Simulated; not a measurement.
# Calculations on PtS$_{2}$

### A change

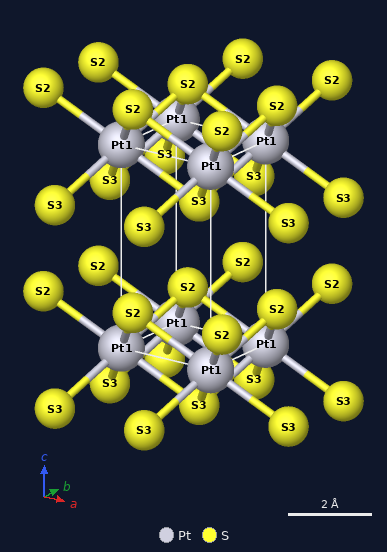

This is a symmetric starting cell of PtS2. A ball-and-stick model of the cell of the calculation, seen slightly off an axis.

Method: DFT PBE, scalar-relativistic, plane waves, PAW. Set-up: plane-wave cutoff 420 eV; k-point mesh 12 × 12 × 8; occupations gaussian; smearing width 0.05 eV; no spin polarisation.

Change: The cell is strained by +2.9 % along c and −0.1 % across it (volume +2.7 %) and atoms are displaced by up to 0.22 Å (root mean square over those that move 0.15 Å) relative to the cell: Pt1 0.22 Å along −c, S3 0.12 Å along +c. No relaxation follows. The starting cell wasn't computed here and needn't be at equilibrium, so the pressure needn't be due to the change alone.

**Predict the response.**

Near-neighbour distances before and after: Pt–S 2.402 → 2.258 to 2.604 Å. The space group (tolerance 0.01 Å) goes from P-3m1 (No. 164) to P3m1 (No. 156). The pressure is 4.5 GPa (not all of it need come from the change, since the unchanged cell can be under pressure at this level too). The principal stresses (compression positive) are −1.2 GPa along c and 7.3 GPa across it. The largest force is 5.3 eV/Å, on Pt1, along +c. The forces point straight back along the displacements (cosine −1.00).

The changed structure in the same view:

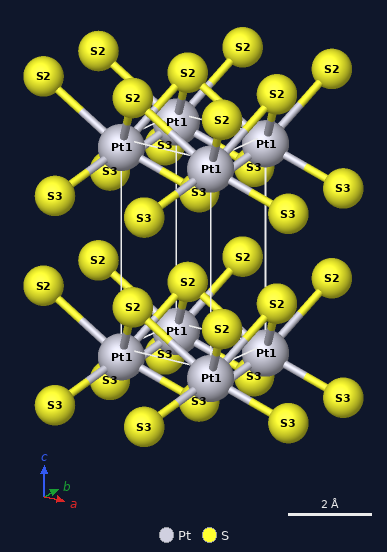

### A change

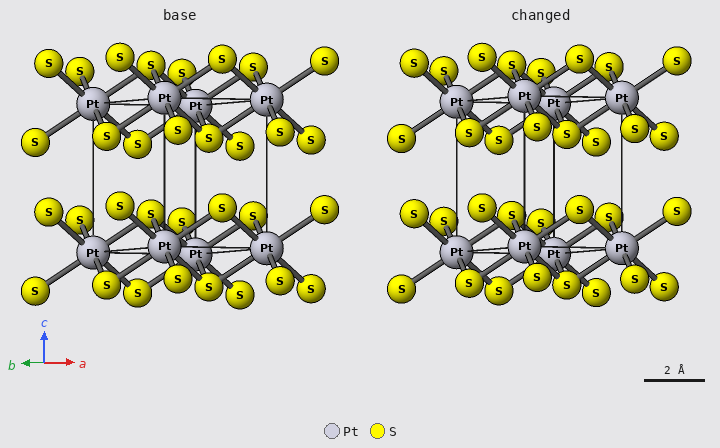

Left: a symmetric starting cell of PtS2. Right: the same structure after one change, at the same scale. Style: ball-and-stick. Shown: the cell of the calculation, from a free direction.

All numbers below come from an electronic-structure code, DFT LDA, scalar-relativistic, plane waves, PAW. Settings: plane-wave cutoff 420 eV; k-point mesh 12 × 12 × 8; occupations gaussian; smearing width 0.05 eV; no spin polarisation.

Q: What was changed?

A: The cell is strained by +1.3 % along c and −4.7 % across it (volume −8.1 %) and the S atoms are displaced by 0.07 Å relative to the cell. No relaxation follows. The starting cell wasn't computed here and needn't be at equilibrium, so the pressure needn't be due to the change alone.

Q: And its effect?

A: Near-neighbour distances before and after: Pt–S 2.402 → 2.289 Å. The space group stays P-3m1 (No. 164). The pressure is 19.3 GPa (not all of it need come from the change, since the unchanged cell can be under pressure at this level too). The principal stresses (compression positive) are 11.5 GPa along c and 23.1 GPa across it. The largest forces, 1.6 eV/Å, act on 2 S atoms of the calculation's cell. The forces point straight back along the displacements (cosine −1.00).

### Distortion

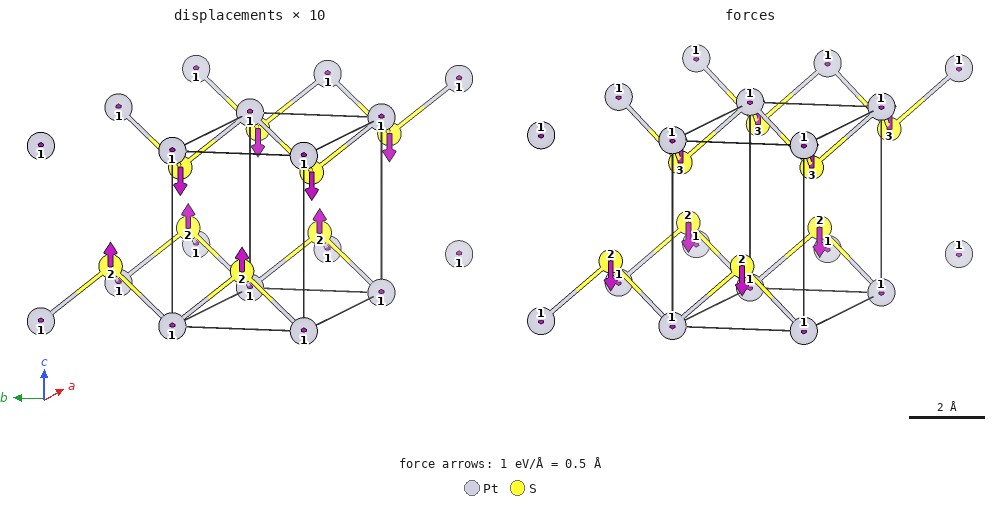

Left: a symmetric starting cell of PtS2, with purple arrows for the displacements applied to it (without the part that the change of the cell carries along). Right: the displaced structure with the computed forces. Besides, the cell is strained by +5.9 % along c and −0.1 % across it (volume +5.7 %). The picture is a ball-and-stick view of the cell of the calculation, repeated 2 × 2 × 1 with one cell outlined, seen from a free direction.

All numbers below come from an electronic-structure code, DFT PBE, scalar-relativistic, plane waves, PAW. Settings: plane-wave cutoff 420 eV; k-point mesh 12 × 12 × 8; occupations gaussian; smearing width 0.05 eV; no spin polarisation.

Question: Describe the distortion and the response.

Answer: Atoms are displaced by up to 0.08 Å (root mean square over those that move 0.06 Å) relative to the cell: Pt1 0.01 Å along +c, S3 0.08 Å along −c. No relaxation follows. The starting cell wasn't computed here and needn't be at equilibrium, so the pressure needn't be due to the change alone. Among the bonded contacts that change: Pt–S 2.402 → 2.474 to 2.493 Å. The space group (tolerance 0.01 Å) goes from P-3m1 (No. 164) to P3m1 (No. 156). The pressure is −7.2 GPa (not all of it need come from the change, since the unchanged cell can be under pressure at this level too). The principal stresses (compression positive) are −12.0 GPa along c and −4.7 GPa across it. The largest force is 1.9 eV/Å, on S3, along +c. The forces point straight back along the displacements (cosine −1.00).

### Distortion

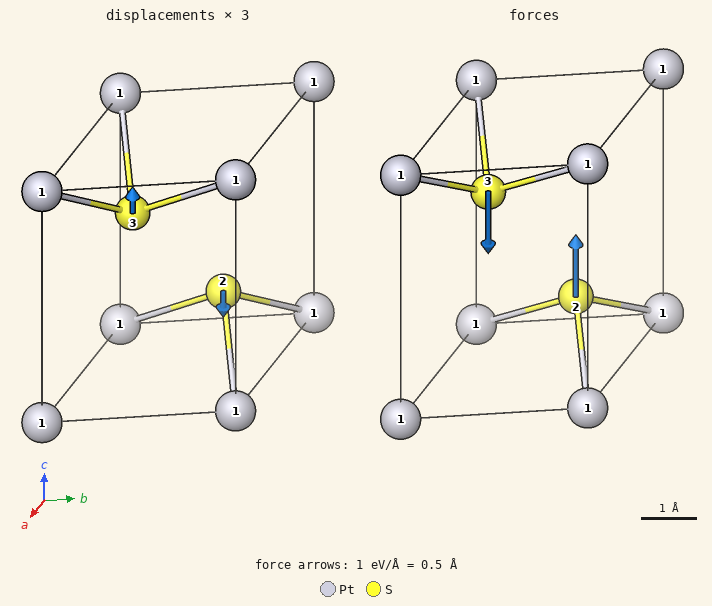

Left: a symmetric starting cell of PtS2, with blue arrows for the displacements applied to it (without the part that the change of the cell carries along). Right: the displaced structure with the computed forces. Besides, the cell is strained by +5.6 % along c and −3.4 % across it (volume −1.4 %). A ball-and-stick model of the cell of the calculation, seen from a free direction.

Method: DFT PBE, scalar-relativistic, plane waves, PAW. Set-up: plane-wave cutoff 420 eV; k-point mesh 12 × 12 × 8; occupations gaussian; smearing width 0.05 eV; no spin polarisation.

Q: How do the forces relate to the distortion?

A: The S atoms are displaced by 0.19 Å relative to the cell: S2 0.19 Å along −c. No relaxation follows. The starting cell wasn't computed here and needn't be at equilibrium, so the pressure needn't be due to the change alone. The pressure is 26.8 GPa (not all of it need come from the change, since the unchanged cell can be under pressure at this level too). The principal stresses (compression positive) are 20.2 GPa along c and 30.1 GPa across it. The largest forces, 2.7 eV/Å, act on S2 and S3; on S2 it points along +c. The forces point straight back along the displacements (cosine −1.00). Some distances before and after: Pt–S 2.402 → 2.280 Å. The space group stays P-3m1 (No. 164).

Wall time of the runs with 3 atoms in the input: LDA single point, 11 s; PBE single point (3 runs), 11 to 21 s each. They ran on one thread (processor not recorded). Each time covers all that its run computed. The program was a development build.
